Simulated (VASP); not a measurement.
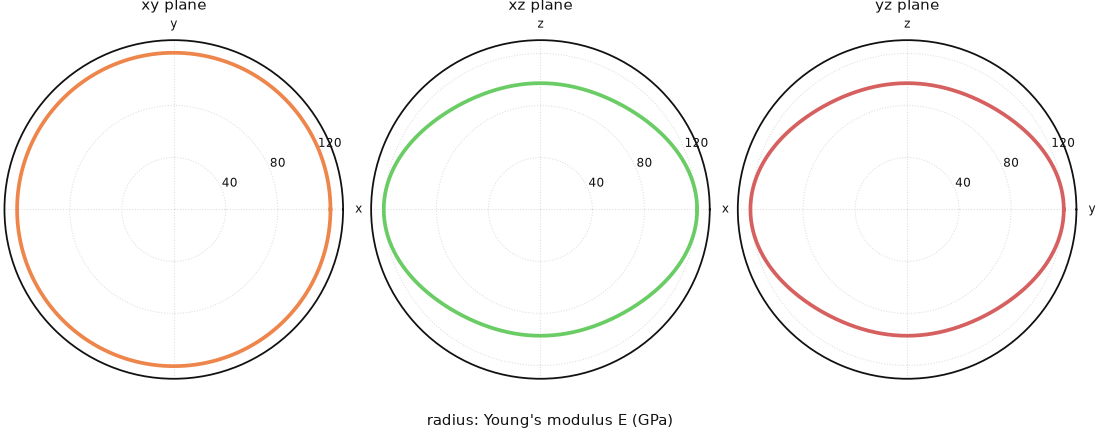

The picture above shows the Young's modulus as a function of direction in the xy, xz and yz planes for Sb, space group P6_3/mmc (No. 194).

Starting cell:
```
CELL_PARAMETERS angstrom
3.43256 0.00000 0.00000
-1.71628 2.97268 0.00000
0.00000 0.00000 5.38276
ATOMIC_POSITIONS crystal
Sb 0.66667 0.33333 0.75000
Sb 0.33333 0.66667 0.25000
```

Calculation (VASP 6.6.1): plane-wave DFT, no spin polarisation; elastic constants in Voigt order on the axes of the given cell. Level: PBE.

```
       setting                                 value
        k mesh                                 7×7×4
   occupations                              Gaussian
smearing width                               0.02 eV
    potentials  VASP PAW PBE potentials, recommended
   wave cutoff                                600 eV
       read at                          relaxed cell
```

The cell shown is the relaxed one, at which the result was read.

**How anisotropic is Young's modulus?**

Over all directions E runs from 97 to 121 GPa, a ratio of 1.24.

**What is E along the Cartesian axes and along their diagonal?**

E is 121 GPa along x, 121 GPa along y and 97 GPa along z, and 108 GPa along the body diagonal x + y + z.

Keep in mind: imaginary modes.

The PBE elastic-constant run behind this (2 atoms in its input) took 5.3 min of wall time on one MPI rank of Intel Xeon Platinum 8375C (Ice Lake). Launch command: `mpirun -np 1 vasp_std > vasp.out`. The host was shared with other jobs.
